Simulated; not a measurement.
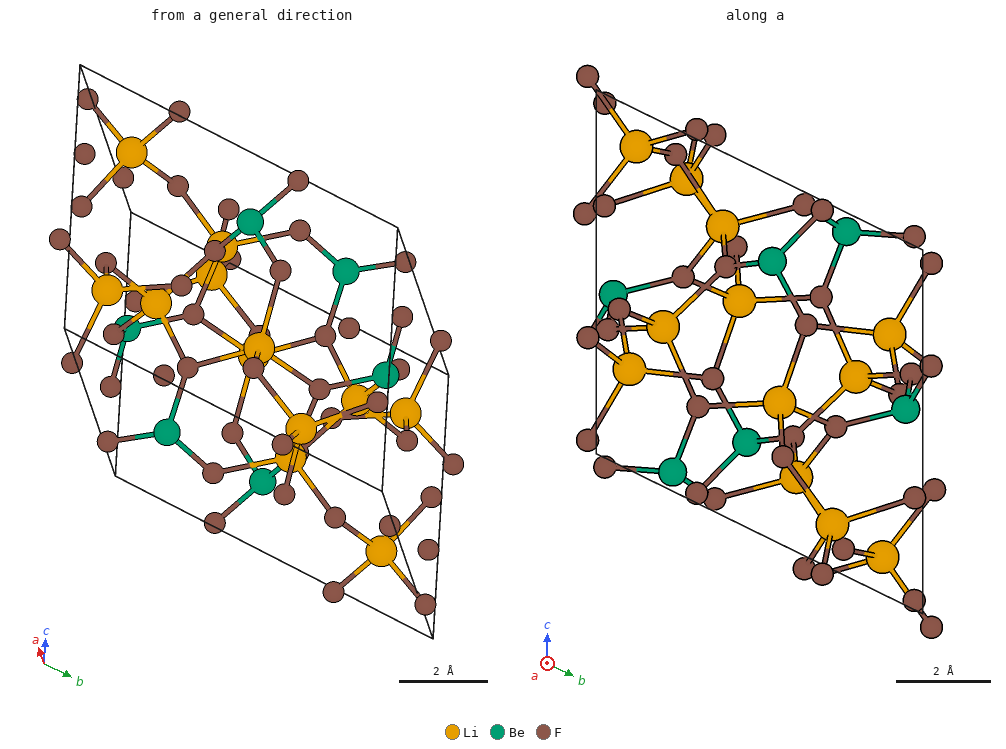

A ball-and-stick rendering, viewed from a general direction and along the a axis. The unit cell is drawn as a box.

Cell: a = 8.184 Å, b = 8.184 Å, c = 8.184 Å, α = 107.80°, β = 107.80°, γ = 107.80°.

The composition is Li$_{2}$BeF$_{4}$.

> To which lattice type does it belong?

Rhombohedral (trigonal R) lattice; the crystal system is trigonal.

> How many neighbours does Li have, and of what kind?

Each Li has four F in a tetrahedral arrangement at about 1.8 Å.

> How is the structure connected?

With all bonds counted the structure is a three-dimensional framework. Leaving out the bonds to Li, what remains is separate BeF4 groups.

The cell started as a structure listed in the Materials Project. Earlier steps of the study may have refined or changed the cell and positions. It went into a calculation with the program.

Time and hardware: the run behind this (42 atoms in its input) took 2 min of wall time on one thread of Arm Neoverse V1. The host was shared with other jobs. The program was a development build.
